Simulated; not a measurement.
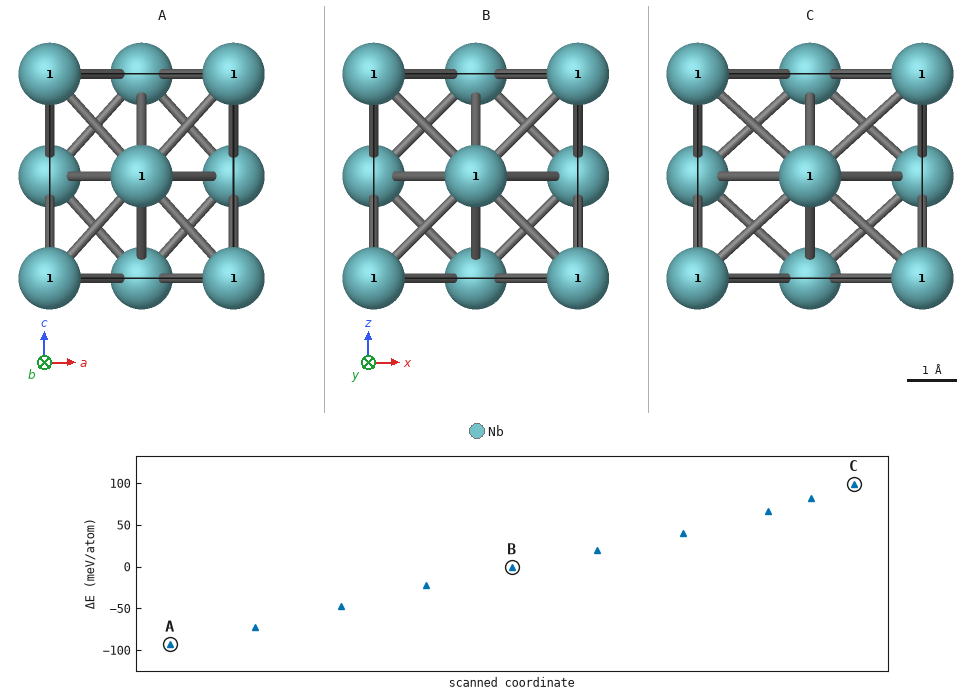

Frames of a one-coordinate scan of a crystal of Nb (Fm-3m). x, y and z are the Cartesian axes of the input. A ball-and-stick model of the conventional cell (4 times the calculation's cell), seen along the b axis. Lengths and directions refer to the drawn axes.

These are results of DFT PBEsol, scalar-relativistic, plane waves, PAW, not measurements. Settings: plane-wave cutoff 420 eV; k-point mesh 20 × 20 × 20; occupations gaussian; smearing width 0.15 eV; no spin polarisation. Energies (free energies at the smearing named) are counted from the cell as listed in its source, which wasn't relaxed.

Question: Which coordinate changes from frame to frame?

Answer: The cell is strained along x alone, with the atoms kept at their fractional coordinates. In the frames the strain is −0.10 (A), 0.00 (B), 0.10 (C). Of the computed points the lowest is at the strain −0.10, −92.6 meV/atom. The energy is still falling at the end of the range, so the minimum along this coordinate lies there or beyond. At the ends of the scan the energy is −92.6 meV/atom (−0.10) and 99.7 meV/atom (0.10). The unrelaxed reference is under a pressure of −6.9 GPa, which tilts the curve. The distortion takes the space group from Fm-3m to I4/mmm. At the strain −0.10 the cell of the drawing goes a 4.230 → 3.807 Å.

Timing: 10 of the runs behind this (PBEsol single point) took 4.6 to 7.4 s of wall time each (median 5.4 s), on one thread of Arm Neoverse V1 or Arm Neoverse V2. Launch command: `dft run input.yaml --threads 1 --pin off --max-ram 2560MiB --backend cpu --events-out ev --progress --plain --runs-dir out`. The hosts were shared, so the times are rough. The program was a development build.
